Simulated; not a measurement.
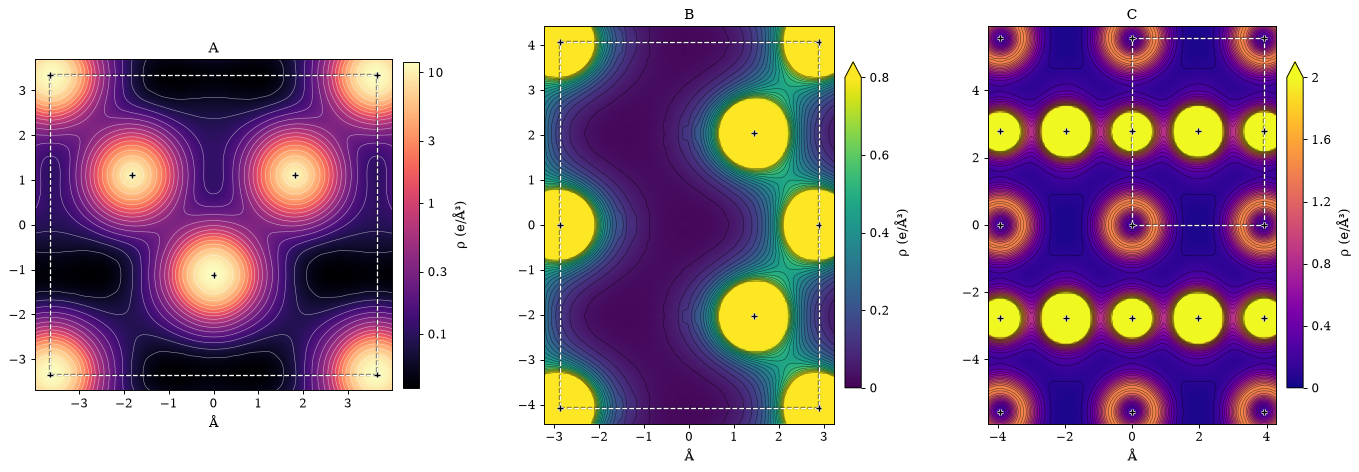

The valence electron density of 3 systems, each on a plane through atoms (crosses mark nuclei in the plane).

Level of theory: DFT PBE, scalar-relativistic, plane waves, PAW.

System 1: Ge, the (011) plane of the conventional cell. Space group Fd-3m.

```
CELL_PARAMETERS angstrom
5.76107 0.00000 0.00000
0.00000 5.76107 0.00000
0.00000 0.00000 5.76107
ATOMIC_POSITIONS crystal
Ge 0.50000 0.00000 0.00000
Ge 0.00000 0.50000 0.00000
Ge 0.00000 0.00000 0.50000
Ge 0.50000 0.50000 0.50000
Ge 0.75000 0.25000 0.25000
Ge 0.25000 0.75000 0.25000
Ge 0.25000 0.25000 0.75000
Ge 0.75000 0.75000 0.75000
```

System 2: BaMoO3, the (011̄) plane of the conventional cell. Space group Pm-3m; a structure from a database of computed crystals, not necessarily the ambient phase; changed on purpose from its base cell (volume × 0.91); computed pressure about 21 GPa in this cell; computed without spin polarisation.

```
CELL_PARAMETERS angstrom
3.93403 0.00000 0.00000
0.00000 3.93403 0.00000
0.00000 0.00000 3.93403
ATOMIC_POSITIONS crystal
Ba 0.50000 0.50000 0.50000
Mo 0.00000 0.00000 0.00000
O 0.00000 0.50000 0.00000
O 0.00000 0.00000 0.50000
O 0.50000 0.00000 0.00000
```

System 3: PtPb, the (110) plane of the conventional cell. Space group P6₃/mmc.

Match each panel to its system.

Answer. Panel A is system 3, PtPb: the plane holds Pt and Pb. Pt–Pb (2.88 Å): ρ is about 0.32 e/Å³ halfway. Panel B is system 1, Ge: the plane holds Ge. Ge–Ge (2.49 Å): ρ at the midpoint is about 0.47 e/Å³. Panel C is system 2, BaMoO3: the plane holds Ba, Mo and O. Mo–O (1.97 Å): ρ at the midpoint is about 0.86 e/Å³.

Timing: 3 timed runs behind this (PBE single point; inputs of 2 to 5 atoms) took 8.6 to 60 s of wall time each, on one thread of Intel Xeon Platinum 8375C (Ice Lake) or Intel Xeon Platinum 8488C (Sapphire Rapids). Launch command: `dft run input.yaml --threads 1 --pin off --max-ram 2560MiB --backend cpu --events-out ev --progress --plain --runs-dir out`. The hosts were shared, so the times are rough. The program was a development build.
